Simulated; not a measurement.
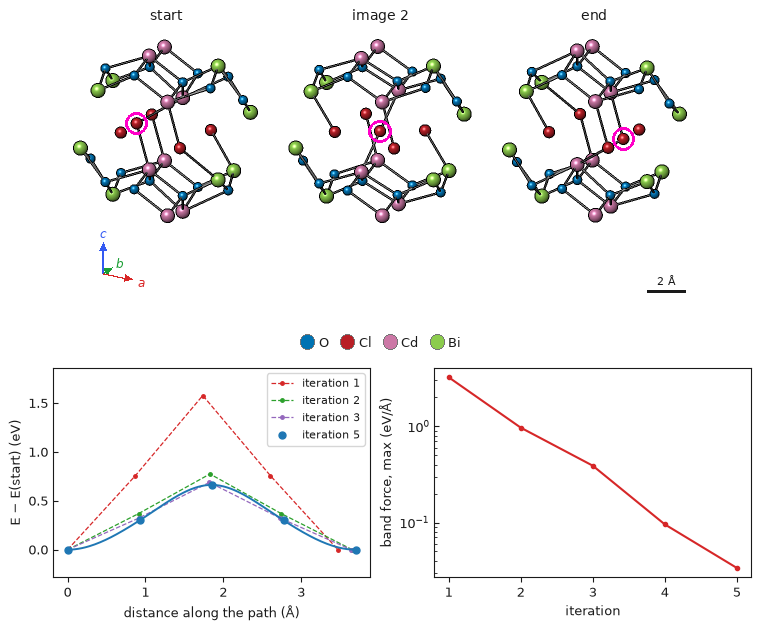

A nudged-elastic-band calculation for a defect cell of composition Cd₄Bi₄Cl₃O₈ with a Cl vacancy (19 atoms in the cell). Images are numbered from 0 (start) to 4 (end). The plot follows the band through its iterations. A ball-and-stick model of the atoms within 5.4 Å of the middle of the path, seen slightly off an axis. The moving atom is ringed, with any periodic copies. Bonds to atoms that aren't drawn are left out.

Level of theory: DFT, PAW plane waves, PBE. Settings: plane-wave cutoff 420 eV; k-point mesh 2 × 2 × 3; Gaussian smearing 0.1 eV; 3 movable images; climbing image; force threshold 0.05 eV/Å; iteration limit 40.

### How did the profile develop, and is the result final?

The run is converged, with reservations. The band converged in 5 iterations. The largest component of the band force went from 3.2 to 0.034 eV/Å. The climbing image converged on the top of the path. Its curvatures weren't checked. The first iteration put the highest image at 1.58 eV. The two ends have the same energy, and the highest point, image 2, lies 0.66 eV above the start.

Limits of the set-up: the cell has an odd number of electrons but was run without spin polarisation; the k-point mesh is coarse for a cell with partly filled bands; the periodic images lie only 6.0 Å apart, so the values are limited by the cell's size.

Cost: 5.2 min on 4 threads of Arm Neoverse V2, on a shared host, peak memory 2 GiB.
